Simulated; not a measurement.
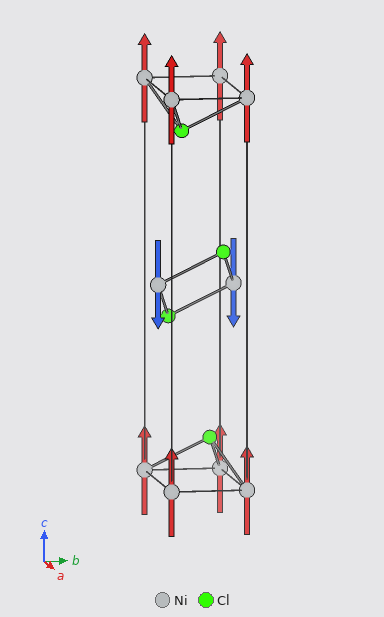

The structure above is drawn in ball-and-stick style and viewed slightly off an axis. Thin lines show the cell (the run's own, in a reduced setting), with boundary atoms drawn in all their periodic places. Arrows are the site magnetic moments above 0.25 μB (those induced on non-metal atoms are left out); longer means larger, and red and blue are up and down (without spin-orbit coupling the axis itself is arbitrary).

This is the state reached for NiCl$_{2}$. All computed values are from the program, DFT LDA, scalar-relativistic, plane waves, PAW. Settings: plane waves up to 420 eV, k-points about 0.27 Å⁻¹ apart, Gaussian smearing of 0.05 eV, collinear spins.

> Classify the order and state the moments.

Antiferromagnetic (within this cell). Site moments: 1 Ni +1.4 μB and 1 Ni −1.4 μB. The net spin moment of the whole cell is 0.0 μB.

Its origin is a structure as deposited in the Crystallography Open Database. Earlier steps of the study, as a rule a relaxation of our own, may have changed the cell and positions, so they can lie some per cent off the listed ones. It went into a calculation with the program.

A run of the calculation behind this (6 atoms in its input, 3 SCF iterations) took 2.2 min on 4 threads of Arm Neoverse V2, with a peak memory of 2 GiB. The command was `dft run input.yaml --threads 4 --pin off --max-ram 9216MiB --backend cpu --events-out ev --progress --plain --runs-dir out`. The host was shared, so the time is rough. The program was a development build.
